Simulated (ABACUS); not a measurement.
**P: band-structure run**

- system: P (Cmce, 4 atoms in the cell)
- method: Kohn-Sham DFT of a periodic cell, OLYP, PseudoDojo NC SR 0.4.1 PBE standard, no spin polarisation (ABACUS 3.10.1)

The structure derives from a Materials Project entry. It belongs to a series of runs on one base structure; here: bands on the converged density.

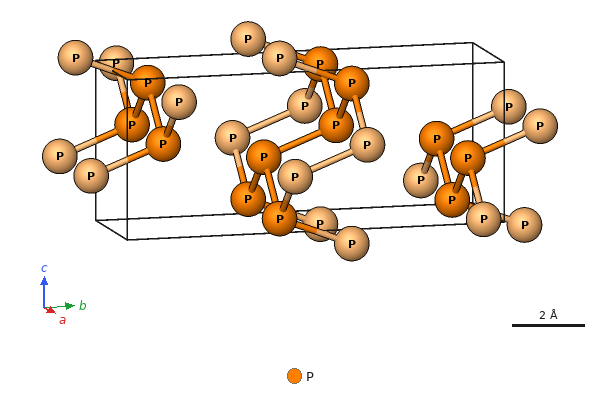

*The input geometry (ball-and-stick view of the cell 2 times as large as that of the calculation, set on its symmetry axes, seen slightly off an axis; neighbours outside the cell are drawn fainter).*

Near neighbours in the crystal (not all of them lie inside the picture): P has 3 P at 2.20 to 2.25 Å.

## Input
```
INPUT_PARAMETERS
suffix              P
calculation         nscf
basis_type          pw
pseudo_dir          ./
symmetry            -1
dft_functional      GGA_X_OPTX+GGA_C_LYP
ecutwfc             44.0
pseudo_rcut         10
nspin               1
nbands              20
ks_solver           dav
smearing_method     fd
smearing_sigma      0.00367493
scf_thr             1e-08
scf_nmax            100
mixing_type         broyden
mixing_beta         0.7
init_chg            file
pw_diag_thr         1e-07
out_band            1
kpar                4
```

## File STRU
```
ATOMIC_SPECIES
P 30.9738 P.upf

LATTICE_CONSTANT
1.8897261246

LATTICE_VECTORS
1.6477431250 -5.4650377250 0.0000000000
1.6477431250 5.4650377250 0.0000000000
0.0000000000 0.0000000000 4.5436355900

ATOMIC_POSITIONS
Direct

P
0.0
4
0.9041431300 0.0958568700 0.5888151700 1 1 1
0.0958568700 0.9041431300 0.4111848300 1 1 1
0.5958568700 0.4041431300 0.0888151700 1 1 1
0.4041431300 0.5958568700 0.9111848300 1 1 1
```

## File KPT
```
K_POINTS
14
Line
0.00000000 0.00000000 0.00000000 10 // G
0.27272651 0.27272651 0.00000000 10 // X
0.00000000 0.50000000 0.00000000 10 // S
0.00000000 0.50000000 0.50000000 10 // R
0.27272651 0.27272651 0.50000000 10 // A
0.00000000 0.00000000 0.50000000 10 // Z
0.00000000 0.00000000 0.00000000 10 // G
-0.50000000 0.50000000 0.00000000 10 // Y
-0.27272651 0.72727349 0.00000000 10 // X1
-0.27272651 0.72727349 0.50000000 10 // A1
-0.50000000 0.50000000 0.50000000 10 // T
-0.50000000 0.50000000 0.00000000 1 // Y
0.00000000 0.00000000 0.50000000 10 // Z
-0.50000000 0.50000000 0.50000000 1 // T
```

Run on 4 threads of Intel Xeon @ 2.50GHz (Skylake/Cascade Lake), 16 GiB of memory available, shared host.

Launch command:
```bash
OMP_NUM_THREADS=1 mpirun -np 4 abacus > log
```

## Output
```
ABACUS v3.10.1

               Atomic-orbital Based Ab-initio Computation at UStc

 ------------------------------------------------------------------------------------

 READING GENERAL INFORMATION
                           global_out_dir = OUT.P/
                           global_in_card = INPUT
                               pseudo_dir = ./
                              orbital_dir =
                                    DSIZE = 4
                                    GSIZE = 1

 READING UNITCELL INFORMATION
                                    ntype = 1
                  lattice constant (Bohr) = 1.88973
              lattice constant (Angstrom) = 1

 READING ATOM TYPE 1
                               atom label = P
                      L=0, number of zeta = 1
                      L=1, number of zeta = 1
                      L=2, number of zeta = 1
             number of atom for this type = 4

                        TOTAL ATOM NUMBER = 4
DIRECT COORDINATES
    atom                   x                   y                   z     mag                  vx                  vy                  vz
taud_P1            0.9041431300        0.0958568700        0.5888151700  0.0000        0.0000000000        0.0000000000        0.0000000000
taud_P2            0.0958568700        0.9041431300        0.4111848300  0.0000        0.0000000000        0.0000000000        0.0000000000
taud_P3            0.5958568700        0.4041431300        0.0888151700  0.0000        0.0000000000        0.0000000000        0.0000000000
taud_P4            0.4041431300        0.5958568700        0.9111848300  0.0000        0.0000000000        0.0000000000        0.0000000000

                          Volume (Bohr^3) = 552.221
                             Volume (A^3) = 81.8306

 Lattice vectors: (Cartesian coordinate: in unit of a_0)
             +1.64774            -5.46504                  +0
             +1.64774            +5.46504                  +0
                   +0                  +0            +4.54364
 Reciprocal vectors: (Cartesian coordinate: in unit of 2 pi/a_0)
            +0.303445          -0.0914907                  +0
            +0.303445          +0.0914907                  -0
                   -0                  -0           +0.220088
 The esolver type has been set to : ksdft_pw

                PAO radial cut off (Bohr) = 10

 Read in pseudopotential file is P.upf
                     pseudopotential type = NC
          exchange-correlation functional = PBE
                 nonlocal core correction = 1
                        valence electrons = 5
                                     lmax = 2
                           number of zeta = 2
                     number of projectors = 6
                           L of projector = 0
                           L of projector = 0
                           L of projector = 1
                           L of projector = 1
                           L of projector = 2
                           L of projector = 2
 XC functional updated to : GGA_X_OPTX+GGA_C_LYP
          exchange-correlation functional = GGA_X_OPTX+GGA_C_LYP
     initial pseudo atomic orbital number = 16

 SETUP THE ELECTRONS NUMBER
             electron number of element P = 5
       total electron number of element P = 20
            AUTOSET number of electrons:  = 20
                           occupied bands = 10
                                   NBANDS = 20
                                   NLOCAL = 36

 SETUP THE PLANE WAVE BASIS
 energy cutoff for charge/potential (unit:Ry) = 176
            fft grid for charge/potential = [ 45, 45, 40 ]
                        fft grid division = [ 1, 1, 1 ]
        big fft grid for charge/potential = [ 45, 45, 40 ]
                                     nbxx = 81000
                                     nrxx = 81000

 SETUP PLANE WAVES FOR CHARGE/POTENTIAL
                    number of plane waves = 21763
                         number of sticks = 899

 PARALLEL PW FOR CHARGE/POTENTIAL
     PROC   COLUMNS(POT)             PW
        1            899          21763
 --------------- sum -------------------
        1            899          21763
                            number of |g| = 3047
                                  max |g| = 15.9151
                                  min |g| = 0

----------- Double Check Mixing Parameters Begin ------------
mixing_type: broyden
mixing_beta: 0.7
mixing_gg0: 1
mixing_gg0_min: 0.1
mixing_ndim: 8
----------- Double Check Mixing Parameters End ------------

 SETUP K-POINTS
                                    nspin = 1
                                   nkstot = 122
K-POINTS DIRECT COORDINATES
 KPOINTS    DIRECT_X    DIRECT_Y    DIRECT_Z  WEIGHT
       1  0.00000000  0.00000000  0.00000000  1.0000
       2  0.02727265  0.02727265  0.00000000  1.0000
       3  0.05454530  0.05454530  0.00000000  1.0000
       4  0.08181795  0.08181795  0.00000000  1.0000
       5  0.10909060  0.10909060  0.00000000  1.0000
       6  0.13636325  0.13636325  0.00000000  1.0000
       7  0.16363591  0.16363591  0.00000000  1.0000
       8  0.19090856  0.19090856  0.00000000  1.0000
       9  0.21818121  0.21818121  0.00000000  1.0000
      10  0.24545386  0.24545386  0.00000000  1.0000
      11  0.27272651  0.27272651  0.00000000  1.0000
      12  0.24545386  0.29545386  0.00000000  1.0000
      13  0.21818121  0.31818121  0.00000000  1.0000
      14  0.19090856  0.34090856  0.00000000  1.0000
      15  0.16363591  0.36363591  0.00000000  1.0000
      16  0.13636325  0.38636326  0.00000000  1.0000
      17  0.10909060  0.40909060  0.00000000  1.0000
      18  0.08181795  0.43181795  0.00000000  1.0000
      19  0.05454530  0.45454530  0.00000000  1.0000
      20  0.02727265  0.47727265  0.00000000  1.0000
      21  0.00000000  0.50000000  0.00000000  1.0000
      22  0.00000000  0.50000000  0.05000000  1.0000
      23  0.00000000  0.50000000  0.10000000  1.0000
      24  0.00000000  0.50000000  0.15000000  1.0000
      25  0.00000000  0.50000000  0.20000000  1.0000
      26  0.00000000  0.50000000  0.25000000  1.0000
      27  0.00000000  0.50000000  0.30000000  1.0000
      28  0.00000000  0.50000000  0.35000000  1.0000
      29  0.00000000  0.50000000  0.40000000  1.0000
      30  0.00000000  0.50000000  0.45000000  1.0000
[... 92 further k points ...]

           k-point number in this process = 31
       minimum distributed K point number = 30

[... K-POINTS CARTESIAN COORDINATES: 31 rows ...]

[... K-POINTS DIRECT COORDINATES: 31 rows ...]

 SETUP PLANE WAVES FOR WAVE FUNCTIONS
     energy cutoff for wavefunc (unit:Ry) = 44
              fft grid for wave functions = [ 45, 45, 40 ]
                    number of plane waves = 3587
                         number of sticks = 273

 PARALLEL PW FOR WAVE FUNCTIONS
     PROC   COLUMNS(POT)             PW
        1            273           3587
 --------------- sum -------------------
        1            273           3587

 SETUP NONLOCAL PSEUDOPOTENTIALS IN PLANE WAVE BASIS
 P non-local projectors:
 projector 1 L=0
 projector 2 L=0
 projector 3 L=1
 projector 4 L=1
 projector 5 L=2
 projector 6 L=2
      TOTAL NUMBER OF NONLOCAL PROJECTORS = 72

 Init Non-Local PseudoPotential table :
 Init Non-Local-Pseudopotential done.

                                     npwx = 2743

 Make real space PAO into reciprocal space.
       max mesh points in Pseudopotential = 1001
     dq(describe PAO in reciprocal space) = 0.01
                                    max q = 800

 number of pseudo atomic orbitals for P is 2
WARNING: norm of atomic wavefunction # 2 of atomic type P is 0.999977, renormalized

 -------------------------------------------
 NONSELF-CONSISTENT
 -------------------------------------------
                                 init_chg = file
 try to read charge from file
 Read in the charge density: OUT.P//P-CHARGE-DENSITY.restart

 PW ALGORITHM --------------- ION=   1  ELEC=   1--------------------------------
 k(1/122) Iter steps (avg)=25 threshold=1e-07
 k(2/122) Iter steps (avg)=20 threshold=1e-07
 k(3/122) Iter steps (avg)=16 threshold=1e-07
 k(4/122) Iter steps (avg)=16 threshold=1e-07
 k(5/122) Iter steps (avg)=25 threshold=1e-07
 k(6/122) Iter steps (avg)=16 threshold=1e-07
 k(7/122) Iter steps (avg)=14 threshold=1e-07
 k(8/122) Iter steps (avg)=27 threshold=1e-07
 k(9/122) Iter steps (avg)=16 threshold=1e-07
 k(10/122) Iter steps (avg)=14 threshold=1e-07
 k(11/122) Iter steps (avg)=15 threshold=1e-07
 k(12/122) Iter steps (avg)=15 threshold=1e-07
 k(13/122) Iter steps (avg)=16 threshold=1e-07
 k(14/122) Iter steps (avg)=15 threshold=1e-07
 k(15/122) Iter steps (avg)=16 threshold=1e-07
 k(16/122) Iter steps (avg)=16 threshold=1e-07
 k(17/122) Iter steps (avg)=14 threshold=1e-07
 k(18/122) Iter steps (avg)=15 threshold=1e-07
 k(19/122) Iter steps (avg)=15 threshold=1e-07
 k(20/122) Iter steps (avg)=14 threshold=1e-07
 k(21/122) Iter steps (avg)=14 threshold=1e-07
 k(22/122) Iter steps (avg)=15 threshold=1e-07
 k(23/122) Iter steps (avg)=19 threshold=1e-07
 k(24/122) Iter steps (avg)=27 threshold=1e-07
 k(25/122) Iter steps (avg)=24 threshold=1e-07
 k(26/122) Iter steps (avg)=18 threshold=1e-07
 k(27/122) Iter steps (avg)=16 threshold=1e-07
 k(28/122) Iter steps (avg)=15 threshold=1e-07
 k(29/122) Iter steps (avg)=14 threshold=1e-07
 k(30/122) Iter steps (avg)=13 threshold=1e-07
 k(31/122) Iter steps (avg)=13 threshold=1e-07
[... levels at 31 k points of this process ...]

 Density error is 0.00000000000
                          Error Threshold = 1.00000000000e-07
----------------------------------------------------------
     Energy           Rydberg                 eV
----------------------------------------------------------
 E_KohnSham     -55.1753746468       -750.6994844810
 E_KS(sigma->0) -55.1753245002       -750.6988022017
 E_Harris       -55.1753746468       -750.6994844810
 E_band         0.2596881722         3.5332388450
 E_one_elec     3.1096048307         42.3083442253
 E_Hartree      7.5082929900         102.1555669179
 E_xc           -16.3147743913       -221.9738933063
 E_Ewald        -49.4783977830       -673.1881377592
 E_entropy(-TS) -0.0001002932        -0.0013645586
 E_descf        0.0000000000         0.0000000000
 E_exx          0.0000000000         0.0000000000
 E_Fermi        0.5199819930         7.0747179629
----------------------------------------------------------

 charge density convergence is achieved
 final etot is -750.69948448 eV
 EFERMI = 7.0747179629 eV

 STATE ENERGY(eV) AND OCCUPATIONS    NSPIN == 1
 1/31 kpoint (Cartesian) = 0.0000 0.0000 0.0000 (2733 pws)
       1       -8.86272      0.0163934
       2       -6.15500      0.0163934
       3       -2.86492      0.0163934
       4       0.249215      0.0163934
       5        1.94979      0.0163934
       6        2.15427      0.0163934
       7        2.86290      0.0163934
       8        4.29997      0.0163934
       9        4.35158      0.0163934
      10        5.78807      0.0163934
      11        7.60696    3.90518e-07
      12        8.01215    1.18086e-10
      13        8.84221    7.28536e-18
      14        9.72556    1.54777e-25
      15        12.2827    9.51478e-48
      16        13.2273    5.94253e-56
      17        14.0193    7.84599e-63
      18        14.4025    3.68282e-66
      19        14.5309    2.82389e-67
      20        15.2152    3.21643e-73

 2/31 kpoint (Cartesian) = 0.016552 0.0000 0.0000 (2741 pws)
       1       -8.82710      0.0163934
       2       -6.11802      0.0163934
       3       -2.87911      0.0163934
       4       0.277983      0.0163934
       5        1.89780      0.0163934
       6        2.18363      0.0163934
       7        2.64619      0.0163934
       8        4.14826      0.0163934
       9        4.31275      0.0163934
      10        5.80606      0.0163934
      11        7.64084    1.98348e-07
      12        8.31477    2.77804e-13
      13        9.15536    1.38812e-20
      14        9.54144    6.15188e-24
      15        12.0552    9.00441e-46
      16        12.8022    2.92440e-52
      17        13.9934    1.31688e-62
      18        14.1614    4.57658e-64
      19        14.5217    3.39328e-67
      20        15.1647    8.83269e-73

 3/31 kpoint (Cartesian) = 0.033103 0.0000 0.0000 (2743 pws)
       1       -8.72040      0.0163934
       2       -6.00718      0.0163934
       3       -2.93141      0.0163934
       4       0.363252      0.0163934
       5        1.69153      0.0163934
       6        2.14356      0.0163934
       7        2.27078      0.0163934
       8        3.74637      0.0163934
       9        4.34563      0.0163934
      10        5.82615      0.0163934
      11        7.74212    2.61653e-08
      12        9.08823    5.31560e-20
      13        9.11073    3.38888e-20
      14        9.90494    4.28206e-27
      15        11.5089    5.00882e-41
      16        11.9906    3.27926e-45
      17        13.1108    6.11323e-55
      18        14.4726    9.05937e-67
      19        14.7733    2.21604e-69
      20        14.9976    2.49798e-71

 4/31 kpoint (Cartesian) = 0.049655 0.0000 0.0000 (2739 pws)
       1       -8.54324      0.0163934
       2       -5.82277      0.0163934
       3       -3.05018      0.0163934
       4       0.501580      0.0163934
       5        1.23356      0.0163934
       6        1.59102      0.0163934
       7        2.41261      0.0163934
       8        3.46841      0.0163934
       9        4.38077      0.0163934
      10        5.81392      0.0163934
      11        7.90950    9.20030e-10
      12        8.54367    2.85438e-15
      13        10.1918    1.38012e-29
      14        10.5398    1.31117e-32
      15        10.8275    4.15581e-35
      16        11.3975    4.65399e-40
      17        12.2707    1.20975e-47
      18        14.7734    2.21246e-69
      19        14.7948    1.44297e-69
      20        15.0450    9.67521e-72

 5/31 kpoint (Cartesian) = 0.066206 0.0000 0.0000 (2731 pws)
       1       -8.29669      0.0163934
       2       -5.56532      0.0163934
       3       -3.27456      0.0163934
       4       0.547975      0.0163934
       5       0.685991      0.0163934
       6        1.14638      0.0163934
       7        2.60312      0.0163934
       8        3.40633      0.0163934
       9        4.38561      0.0163934
      10        5.75258      0.0163934
      11        8.05242    5.27768e-11
      12        8.13985    9.18518e-12
      13        9.97954    9.63210e-28
      14        10.1143    6.49978e-29
      15        11.0902    2.17219e-37
      16        11.8783    3.09818e-44
      17        11.8822    2.86501e-44
      18        14.7840    1.79031e-69
      19        14.8422    5.58358e-70
      20        14.9850    3.21240e-71

 6/31 kpoint (Cartesian) = 0.082758 0.0000 0.0000 (2723 pws)
       1       -7.98239      0.0163934
       2       -5.23560      0.0163934
       3       -3.63081      0.0163934
       4      -0.242550      0.0163934
       5       0.889482      0.0163934
       6       0.903324      0.0163934
       7        2.83179      0.0163934
       8        3.47857      0.0163934
       9        4.32025      0.0163934
      10        5.62650      0.0163934
      11        7.72359    3.79004e-08
      12        8.42187    3.26156e-14
      13        9.20141    5.52667e-21
      14        9.43729    4.93842e-23
      15        10.6645    1.08171e-33
      16        12.0965    3.94666e-46
      17        13.0098    4.60620e-54
      18        14.2488    7.96155e-65
      19        15.0752    5.28895e-72
      20        15.3438    2.45533e-74

[... levels at 25 further k points ...]

 --------------------------------------------
 !FINAL_ETOT_IS -750.6994844810081 eV
 --------------------------------------------

 Output bands in file: OUT.P/BANDS_1.dat
```

## Key numbers

| quantity | value |
| --- | --- |
| outcome | converged |
| space group (tolerance 0.01 Å) | Cmce (64) |
| electrons treated | 20 |
| Fermi energy of the self-consistent step | 7.071 eV |
| gap on the band path | 0.28 eV |
| wall time | 20 s (CPU time 80 s) |
| peak memory | 0.4 GiB |
